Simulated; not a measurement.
The coordinates of a crystal:

```
Sc C
1.0
     7.87867    0.00000    0.00000
     0.00000    7.87867    0.00000
     0.00000    0.00000    8.34085
Sc C
16 24
Direct
  0.06446 0.81846 0.82560
  0.68154 0.56446 0.67440
  0.20849 0.45404 0.06878
  0.81846 0.93554 0.17440
  0.43554 0.68154 0.32560
  0.54596 0.20849 0.93122
  0.45404 0.79151 0.93122
  0.29151 0.04596 0.56878
  0.56446 0.31846 0.32560
  0.18154 0.06446 0.17440
  0.70849 0.95404 0.56878
  0.31846 0.43554 0.67440
  0.93554 0.18154 0.82560
  0.04596 0.70849 0.43122
  0.95404 0.29151 0.43122
  0.79151 0.54596 0.06878
  0.73616 0.52847 0.39437
  0.74096 0.70593 0.39067
  0.02847 0.76384 0.10563
  0.50000 0.00000 0.31751
  0.47153 0.73616 0.60563
  0.50000 0.50000 0.91646
  0.26384 0.47153 0.39437
  0.50000 0.00000 0.18249
  0.25904 0.29407 0.39067
  0.20593 0.75904 0.10933
  0.29407 0.74096 0.60933
  0.50000 0.50000 0.08354
  0.23616 0.02847 0.89437
  0.24096 0.20593 0.89067
  0.52847 0.26384 0.60563
  0.00000 0.50000 0.81751
  0.97153 0.23616 0.10563
  0.00000 0.00000 0.41646
  0.76384 0.97153 0.89437
  0.00000 0.50000 0.68249
  0.75904 0.79407 0.89067
  0.70593 0.25904 0.60933
  0.79407 0.24096 0.10933
  0.00000 0.00000 0.58354
```

Describe what this structure looks like.

Answer. The stoichiometry is Sc2C3. It belongs to space group I-4 (No. 82) and has a body-centred tetragonal lattice. The cell comprises 8 formula units: 16 Sc, 24 C. Counting atoms within bonding range gives coordination numbers of Sc 9 and C 7.

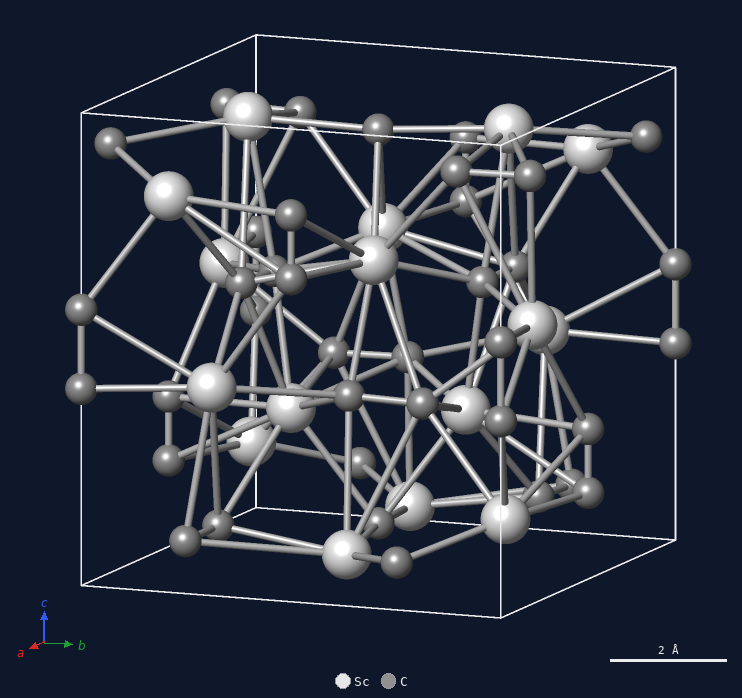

An orthographic ball-and-stick view of the structure, slightly off an axis. One conventional unit cell is framed, with atoms on its boundary repeated.

The structure comes from a structure listed in the Materials Project. The cell was then strained or its atoms displaced on purpose. It went into a calculation with the program.

At this level of theory the cell isn't at rest (stretched, at -9 GPa and force components up to 16.9 eV/Å), so its distances can differ from those at equilibrium, the more so the softer the solid.

The PBE single point behind this (20 atoms in its input) took 25 s (wall time) on 4 threads of Arm Neoverse V2, with a peak memory of 1.2 GiB. Command: `dft run input.yaml --threads 4 --pin off --max-ram 7168MiB --backend cpu --events-out ev --progress --plain --runs-dir out`. The host was shared, so the time is rough. The program was a development build.
